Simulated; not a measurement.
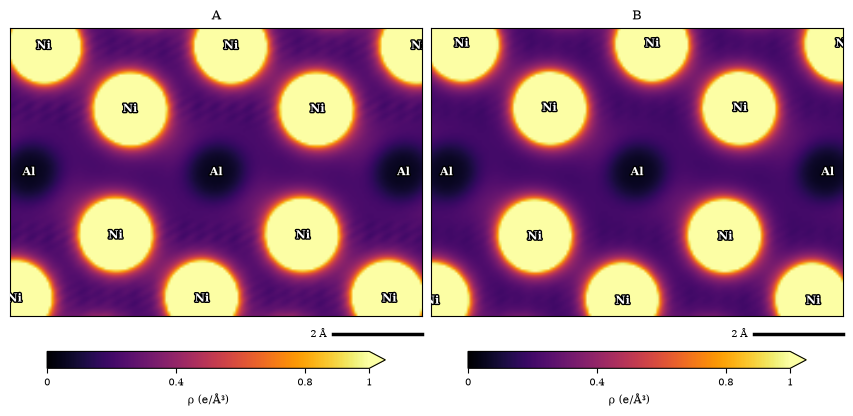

AlNi₃. The valence charge density (pseudo) of two cells that differ in size, on the (011̄) plane of each (indices in the axes of the calculation cell), at one length scale and on one colour scale: B has 12.0 Å³ an atom and A 11.4.

Method: DFT PBE, scalar-relativistic, plane waves, PAW.

Question: What does the compression do to the bonding and the properties?

Answer: From the larger cell to the smaller, the shortest Ni–Ni contact goes from 2.44 to 2.39 Å, and the density at its midpoint from 0.34 to 0.37 e/Å³; Al–Ni goes from 2.44 to 2.39 Å, and the density at its midpoint from 0.31 to 0.33 e/Å³; the pressure goes from −6 to 2.8 GPa.

PAW datasets: the set soft_1.

Of two timed runs behind this (PBE single point; inputs of 4 atoms), the shorter took 22 s of wall time and the longer 26 s, on 4 threads of Arm Neoverse N1. The hosts were shared, so the times are rough. The program was a development build.
